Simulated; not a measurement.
## Electronic structure of Mn$_{2}$As in real space

```
Mn As
1.0
     3.76900    0.00000    0.00000
     0.00000    3.76900    0.00000
     0.00000    0.00000    6.27800
Mn As
4 2
Direct
  0.00000 0.00000 0.00000
  0.50000 0.50000 0.00000
  0.50000 0.00000 0.67000
  0.00000 0.50000 0.33000
  0.50000 0.00000 0.26500
  0.00000 0.50000 0.73500
```

Space group P4/nmm; not relaxed (largest force 0.4 eV/Å); computed pressure about −14 GPa in this cell; the SCF solution may not be the lowest one; the program warned that another magnetic order may lie lower; spin-polarised.

Level of theory: DFT PBEsol, scalar-relativistic, plane waves, PAW.

Core electrons are frozen (PAW), and the valence fields are smoothed inside the atomic spheres.

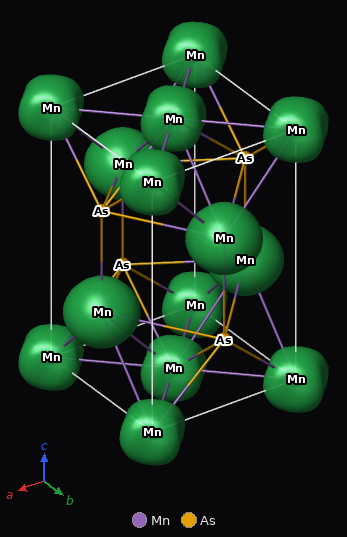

Figure 1. Isosurface of the magnetisation density (up minus down) at +0.3 e/Å³ (green), seen at an oblique angle. Sticks mark near contacts.

> Where is the spin, and how is it ordered?

The largest spin moments sit on Mn: +3.2 μB (×2) and +2.0 μB (×2) in one cell of 6 atoms, with smaller moments on As (up to −0.10 μB): parallel main moments (a ferromagnetic arrangement) in this solution. The cell of the calculation (6 atoms) carries 10.5 μB of net spin moment.

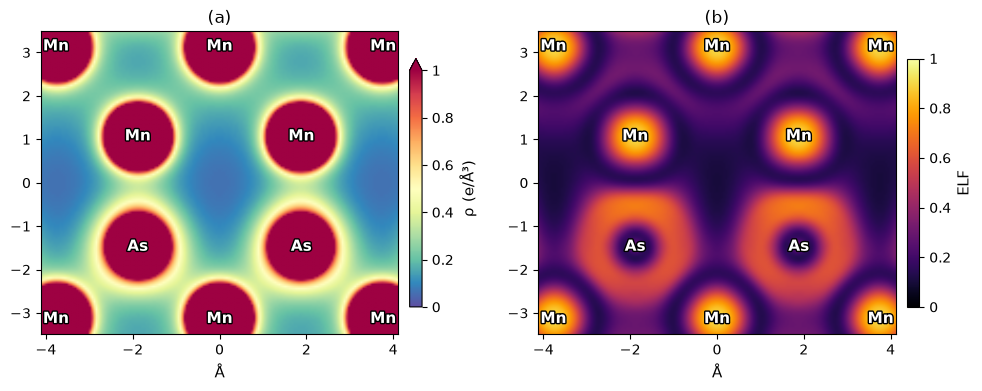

Figure 2. (a) valence electron density; (b) ELF on the (100) plane of the conventional cell.

> What do the fields say about this system?

The section cuts through Mn and As sites. Mn–As (2.51 Å): ρ at the midpoint is about 0.39 e/Å³; the ELF is about 0.40 at the midpoint. Mn–Mn (2.80 Å): the density is about 0.23 e/Å³ at the midpoint; the ELF is about 0.30 at the midpoint: no localised pair shows between them. Between the atoms the lowest density in this plane is 0.06 e/Å³. The features right at Mn lie inside the PAW spheres, where the map follows smoothed inner orbitals and isn't to be read closely.

Timing: a run of the PBEsol single point behind this (6 atoms in its input) took 1.7 min of wall time on one thread of Arm Neoverse V2, with a peak memory of 0.85 GiB. The command was `dft run input.yaml --threads 1 --pin off --max-ram 2560MiB --backend cpu --events-out ev --progress --plain --runs-dir out`. The host was shared, so the time is rough. The program was a development build.
